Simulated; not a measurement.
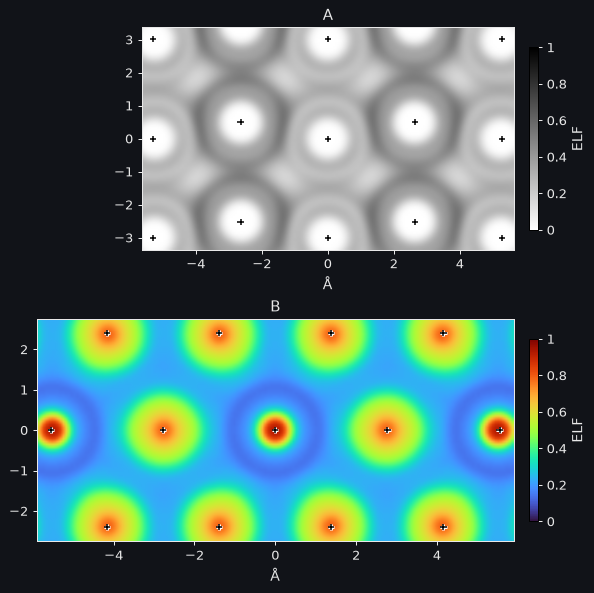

The electron localisation function of 2 systems, each on a plane through atoms (crosses mark nuclei in the plane).

Theory: DFT, LDA, PAW with the program's default frozen-core files, scalar-relativistic.

System 1: InSb, the (010) plane of the conventional cell. Space group Pmmn; not relaxed (largest force 0.7 eV/Å); computed pressure about 16 GPa in this cell.

```xyz
4
Lattice="5.2846 0.0000 0.0000 0.0000 5.6348 0.0000 0.0000 0.0000 3.0216" Properties=species:S:1:pos:R:3 pbc="T T T"
In    0.0000    0.0000    0.0000
In    2.6423    2.8174    0.0000
Sb    2.6423    0.0000    2.5230
Sb    0.0000    2.8174    0.4986
```

System 2: CuAu₃, the (111) plane of the conventional cell. Space group Pm-3m; computed without spin polarisation.

```
CELL_PARAMETERS angstrom
3.92621 0.00000 0.00000
0.00000 3.92621 0.00000
0.00000 0.00000 3.92621
ATOMIC_POSITIONS crystal
Cu 0.00000 0.00000 0.00000
Au 0.00000 0.50000 0.50000
Au 0.50000 0.00000 0.50000
Au 0.50000 0.50000 0.00000
```

### Which map belongs to which system?

Panel A is system 1, InSb: the plane holds In and Sb. In–Sb (2.69 Å): the ELF reaches about 0.55 near the midpoint. Panel B is system 2, CuAu₃: the plane holds Cu and Au. Cu–Au (2.78 Å): the ELF is about 0.20 at the midpoint (no localised pair shows between them).

Timing: of two timed runs behind this (inputs of 4 atoms), the shorter took 15 s of wall time and the longer 26 s, on one thread of Arm Neoverse N1 or Arm Neoverse V1. Launch command of the longer: `dft run input.yaml --threads 1 --pin off --max-ram 6144MiB --backend cpu --events-out ev --progress --plain --runs-dir out`. The hosts were shared with other jobs. The program was a development build.
